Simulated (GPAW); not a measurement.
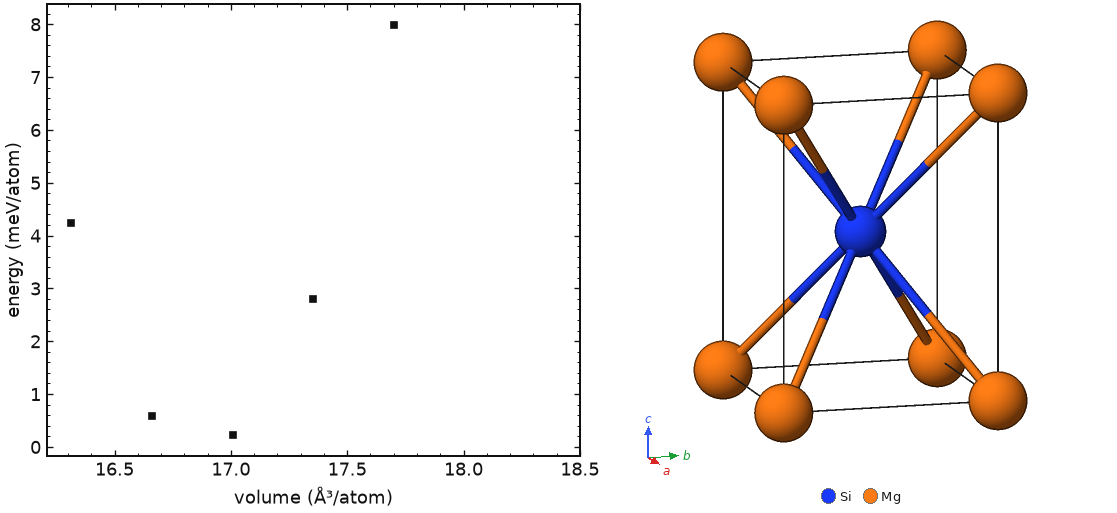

The figure shows the energy against volume for MgSi, space group P4/mmm (No. 123). The conventional cell is drawn beside the plot.

Cell as given: a = 2.908 Å, b = 2.908 Å, c = 4.103 Å, α = 90.00°, β = 90.00°, γ = 90.00°; 2 atoms.

Calculation (GPAW 26.7.0): PAW DFT in plane waves, on a grid or in atomic orbitals, no spin polarisation; energies at scaled volumes of the given cell, shape and fractions fixed, counted from the fit's minimum, third-order Birch-Murnaghan fit. Level: r2SCAN.

- k mesh: 7×7×5
- occupations: Fermi–Dirac
- smearing width: 0.05 eV
- potentials: GPAW PAW data sets (gpaw data 1.2.1)
- wave cutoff: 800 eV
- program settings: basis pw

The points at volume 18.05 Å³/atom and 18.40 Å³/atom are left out of the plot. What values does the calculation give there?

```json
{"volume (Å³/atom)": "18.05", "energy (meV/atom)": "15.53"}
{"volume (Å³/atom)": "18.40", "energy (meV/atom)": "25.16"}
```

Caveats: the atomic fractions, and in a volume scan the shape, are frozen while scaling, which makes layered, chain and framework solids too stiff.

The r2SCAN equation of state behind this (2 atoms in its input) took 3.5 min on one thread of Intel Xeon 6975P-C (Granite Rapids). The host was shared with other jobs, which can slow a run.
